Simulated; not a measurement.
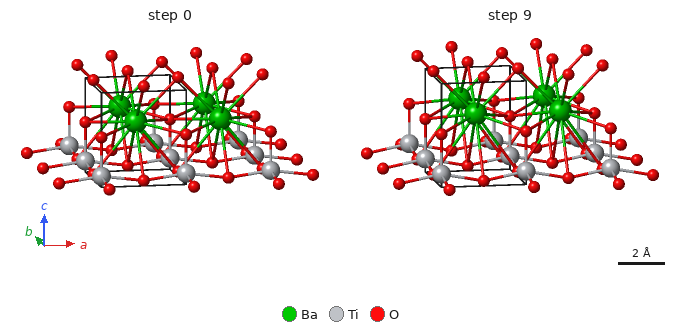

The structure of a crystal of BaTiO$_{3}$ (set up in P4mm) before (left) and after (right) a relaxation, at one scale.

Style: ball-and-stick. Shown: the cell of the calculation, repeated 2 × 2 × 1 with one cell outlined, slightly off an axis.

Case: biaxial strain in the a-b plane of -4.5 %; c and atoms relaxed.

Theory: DFT r2SCAN, scalar-relativistic, plane waves, PAW. (plane-wave cutoff 500 eV; k-point mesh 8 × 8 × 8; occupations gaussian; smearing width 0.02 eV; no spin polarisation; cell relaxed at fixed a, b, gamma; force threshold 0.008 eV/Å; at most 40 steps)

**What changed between the two?**

The run was cut off at its time limit before it had confirmed the relaxation, so the last structure need not be the relaxed one. The Ba atom moves most relative to the cell: 0.10 Å along +c. By element the largest moves are Ba 0.10 Å, O 0.07 Å, Ti 0.05 Å. The drawn cell changes as follows: a = b unchanged at 3.794 Å, c 4.222 → 4.634 Å (+9.7 %); the volume changes by +9.7 %. Near-neighbour distances that change, for instance: Ba–O 2.983 → 3.270 Å, Ba–Ti 3.370 → 3.529 Å, Ba–Ti 3.458 → 3.561 Å, O–Ti 1.737 → 1.784 Å. Among the angles between lasting bonds that change: Ba–O–Ba 167.1° → 158.6°, Ba–O–Ba 79.0° → 70.9°, Ti–O–Ti 164.3° → 157.8°. The space group stays P4mm (No. 99). Over 8 accepted moves (9 points after the start) the energy falls by 31.0 meV per atom. The largest force component goes from 1.5 to 0.005 eV/Å. The pressure goes from 19.00 to 5.95 GPa. At 1 point the geometry stayed and the basis and grid were re-selected for the new cell (energy shift of 0.7 meV per atom at most each time).

The r2SCAN cell relaxation behind this (5 atoms in its input) was stopped at its time limit after 8.5 min of wall time on one thread of Intel Xeon at 2.5 GHz (Skylake/Cascade Lake), with a peak memory of 0.57 GiB. Command: `dft run input.yaml --threads 1 --pin off --max-ram 2560MiB --backend cpu --events-out ev --progress --plain --runs-dir out`. The host was shared, and the program was a development build.
